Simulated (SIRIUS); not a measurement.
System: CaF₂, space group Fm-3m (No. 225).

Structure:
```cif
data_structure
_symmetry_space_group_name_H-M 'P 1'
_symmetry_Int_Tables_number 1
_cell_length_a 3.8622
_cell_length_b 3.8622
_cell_length_c 3.8622
_cell_angle_alpha 60.000
_cell_angle_beta 60.000
_cell_angle_gamma 60.000
_cell_volume 40.74
loop_
_atom_site_label
_atom_site_type_symbol
_atom_site_fract_x
_atom_site_fract_y
_atom_site_fract_z
_atom_site_occupancy
Ca1 Ca 0.00000 0.00000 0.00000 1
F1 F 0.75000 0.75000 0.75000 1
F2 F 0.25000 0.25000 0.25000 1
```

Computed with SIRIUS 7.10.0: plane-wave DFT, no spin polarisation; energies at scaled volumes of the given cell, shape and fractions fixed, counted from the fit's minimum, third-order Birch-Murnaghan fit. Level: PBEsol.

- k mesh: 8×8×8
- occupations: Fermi–Dirac
- smearing width: 0.05 eV
- potentials: dojo sr pbesol 0.4.1 standard
- wave cutoff: 1152 eV
- density cutoff: 4606 eV

What does the calculation give for the energy and pressure against volume? The volume takes the values 12.76, 13.04, 13.31, 13.58, 13.85, 14.12, 14.39 Å³/atom.

A third-order Birch–Murnaghan fit gives V0 = 13.23 Å³/atom, B0 = 86.8 GPa and B′ = 4.5. The energy is 4.76 meV/atom at volume 12.76 Å³/atom and 23.68 meV/atom at 14.39 Å³/atom; the lowest computed point is at volume 13.31 Å³/atom (0.12 meV/atom). The pressure falls from 3.37 GPa at volume 12.76 Å³/atom to −6.05 GPa at 14.39 Å³/atom, and changes sign near 13.23 Å³/atom.

```tsv
volume (Å³/atom)	energy (meV/atom)	pressure (GPa)
12.76	4.76	3.37
13.04	0.80	1.33
13.31	0.12	-0.50
13.58	2.36	-2.13
13.85	7.22	-3.59
14.12	14.41	-4.89
14.39	23.68	-6.05
```

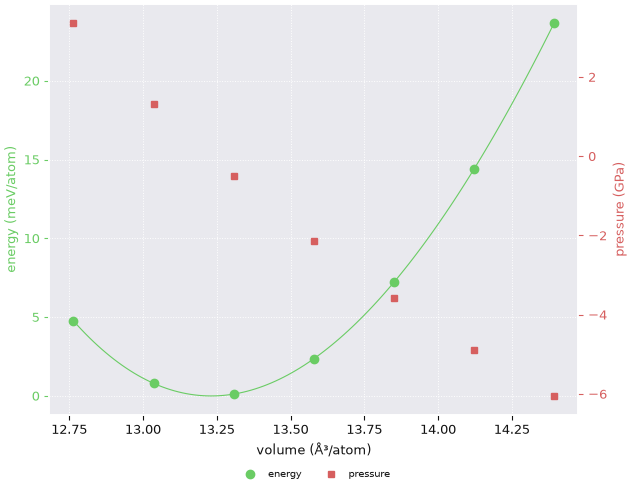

Timing: the PBEsol equation of state behind this (3 atoms in its input) needed 5.5 min on one thread of Arm Neoverse V2. The host was shared with other jobs.
